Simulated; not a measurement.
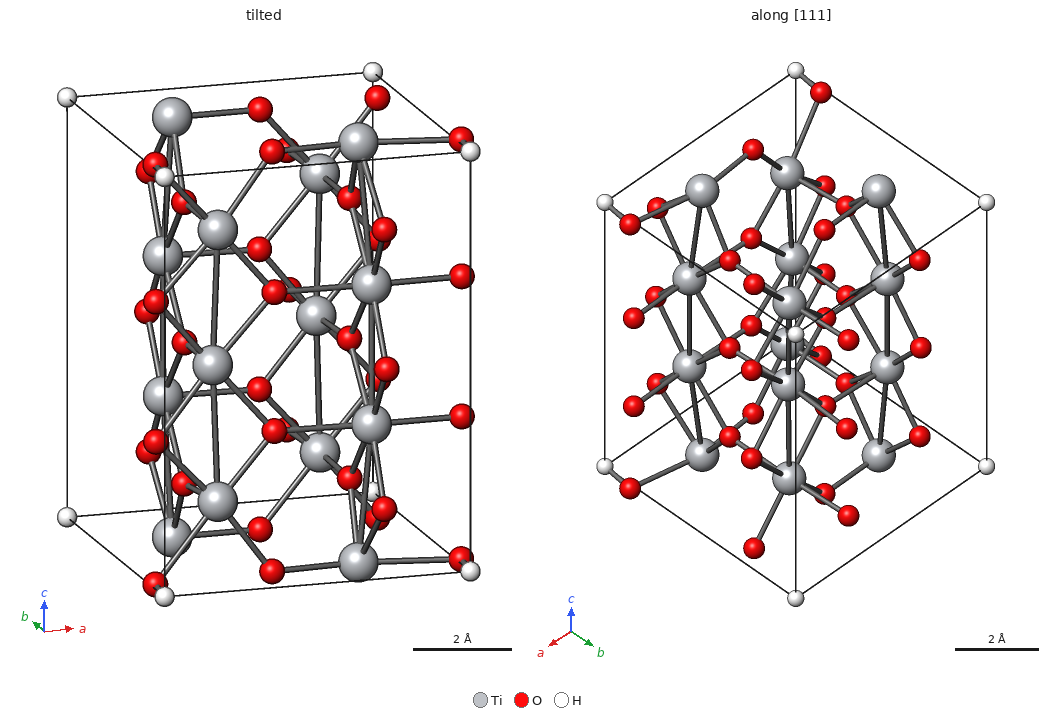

The figure gives a ball-and-stick picture of the atoms, viewed slightly off an axis and along [111]. The simulation cell is drawn as a box.

The formula is Ti$_{12}$HO$_{24}$. Cell content 12 Ti, 1 H, 24 O; Z = 1.

It derives from a structure listed in the Materials Project, repeated into a supercell with a point defect put in. Later steps of the study changed the cell or its atoms. The atoms were relaxed in a fixed cell with DFT PBE, scalar-relativistic, plane waves, PAW.

Cost: the PBE relaxation behind this (37 atoms in its input) took 3.4 min (wall time) on 4 threads of Arm Neoverse V1, with a peak memory of 1.5 GiB. The host was shared, so the time is rough. The program was a development build.
